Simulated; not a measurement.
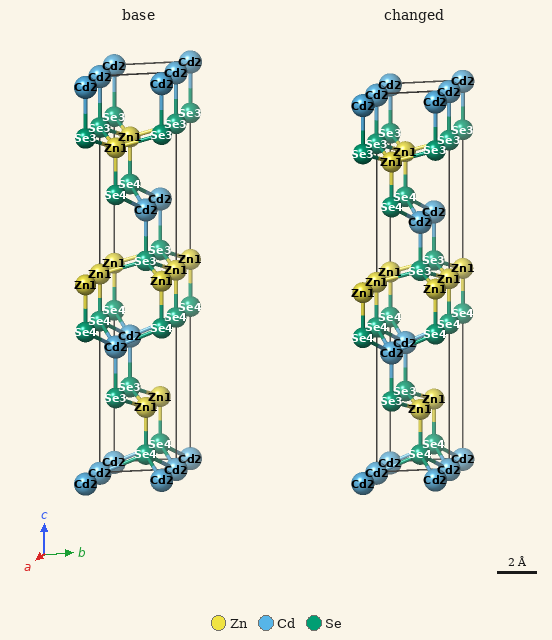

Left: solid ZnCdSe2 (built on the database structure type) at its r2SCAN-relaxed geometry. Right: the same structure after one change, at the same scale. A ball-and-stick model of the conventional cell (3 times the calculation's cell), repeated 2 × 1 × 1 with one cell outlined, seen slightly off an axis. Lengths and directions refer to the drawn axes.

Theory: DFT, r2SCAN, plane waves, PAW. Set-up: plane-wave cutoff 500 eV; k-point mesh 8 × 8 × 8; occupations fixed; no spin polarisation.

> Which change leads from the left to the right?

All lengths are scaled by −4.7 % (volume −13.5 %). The atoms were relaxed with r2SCAN under that strain, and this is a single point on that geometry.

> How do the computed properties respond?

The energy rises by 107 meV per atom. Pressure: 0.0 GPa before, 11.3 GPa after. The principal stresses (compression positive) are 11.9 GPa along c and 11.0 GPa across it. The forces stay under 0.01 eV/Å. Near-neighbour distances before and after: Se–Zn 2.513 → 2.380 Å, Cd–Se 2.644 → 2.513 Å, Cd–Se 2.614 → 2.509 Å, Se–Zn 2.445 → 2.340 Å. The space group stays R3m (No. 160).

Run times: of two timed runs behind this (r2SCAN single point; inputs of 4 atoms), the shorter took 15 s of wall time and the longer 19 s, on 4 threads of Arm Neoverse V1. Launch command: `dft run input.yaml --threads 4 --pin off --max-ram 4608MiB --backend cpu --events-out ev --progress --plain --runs-dir out`. The hosts were shared, so the times are rough. The program was a development build.
